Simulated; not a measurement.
```
Li V S
1.0
     3.47873    0.00000    0.00000
    -1.73937    3.01267    0.00000
     0.00000    0.00000    6.04765
Li V S
1 1 2
Direct
  0.00000 0.00000 0.50000
  0.00000 0.00000 0.00000
  0.33333 0.66667 0.22969
  0.66667 0.33333 0.77031
```

Space group P-3m1; spin-polarised.

The calculation used an electronic-structure code, DFT PBE, scalar-relativistic, plane waves, PAW.

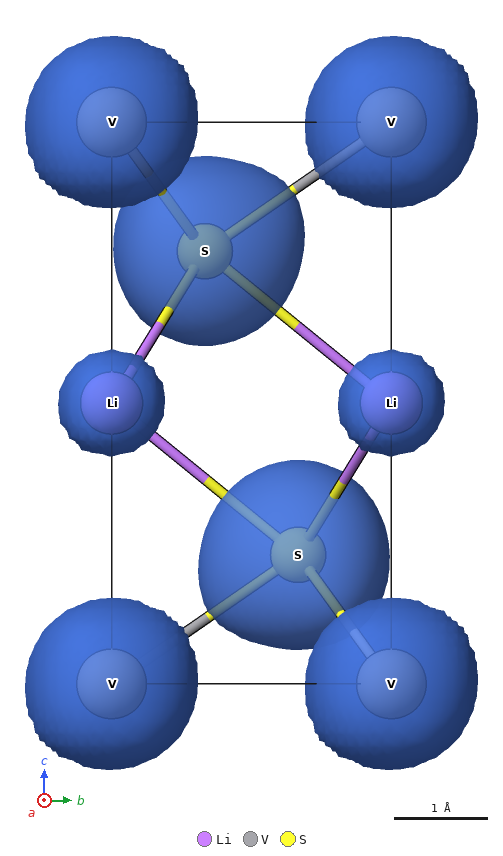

LiVS$_{2}$. Isosurface of the valence charge density (pseudo) at 0.5 e/Å³ (blue), seen along the a axis. Sticks mark near contacts.

The density is the valence pseudo-density of a PAW calculation; it isn't the true density close to the nuclei.

What does this surface tell about the bonding?

Answer. At this value the density breaks into separate islands; it holds about 70 % of the electrons treated as valence (semicore included). It bridges none of the near contacts. It is pinched off along the shortest V–S (2.44 Å) and Li–S (2.59 Å) contacts. On the grid the lowest density along these lines, outside the cores, is 0.41 e/Å³ (V–S, 2.44 Å) and 0.1 e/Å³ (Li–S, 2.59 Å).

Run time: the PBE cell relaxation behind this (4 atoms in its input) took 36 s (wall time) on one thread of AMD EPYC 9R45 (Zen 5), with a peak memory of 0.54 GiB. Command: `dft run input.yaml --threads 1 --pin off --max-ram 2560MiB --backend cpu --events-out ev --progress --plain --runs-dir out`. The host was shared, and the program was a development build.
